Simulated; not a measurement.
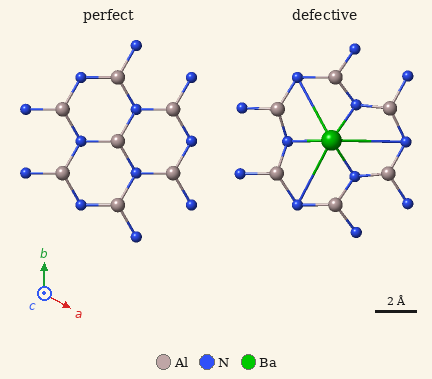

Left: perfect AlN. Right: the same region with one point defect, after relaxing the atoms in a supercell of 48 sites. The picture is a ball-and-stick view of the atoms within 5.0 Å of one point, in a slice 3.4 Å thick across the line of sight, seen along the c axis.

Computed with an electronic-structure code, DFT, PBE, plane-wave PAW, default files, scalar-relativistic. Settings: plane-wave cutoff 420 eV; k-point mesh 3 × 4 × 2; occupations fermi dirac; smearing width 0.01 eV; no spin polarisation. A uniform background neutralises the charged cell. The axes drawn are those of the host's conventional cell.

> Which defect is it?

An aluminium atom is replaced by barium.

The charge state of the cell is −1.

> How does the lattice respond?

In the host the Al atom has 4 N at 1.89 Å; the Ba atom ends with 4 N at 2.31 to 2.46 Å. Of the host's atoms, a nitrogen atom moves furthest from its site, by 0.77 Å. The Ba atom itself moves about 0.24 Å from where it was put, the exact value depending on how a shift of the host is counted. Relaxing the atoms from the host's sites lowers the energy by 11.25 eV.

Limits of the set-up: the periodic images lie only 6.2 Å apart, so the values are limited by the cell's size; the cell is charged, on a uniform background, and energies carry no finite-size correction.

Run time: the run behind this (48 atoms in its input) took 15 min of wall time on one thread of AMD EPYC 7R43 (Zen 3), with a peak memory of 1.5 GiB. The command was `dft run input.yaml --threads 1 --pin off --max-ram 3072MiB --backend cpu --events-out ev --progress --plain --runs-dir out`. The machine was shared, and the program was a development build.
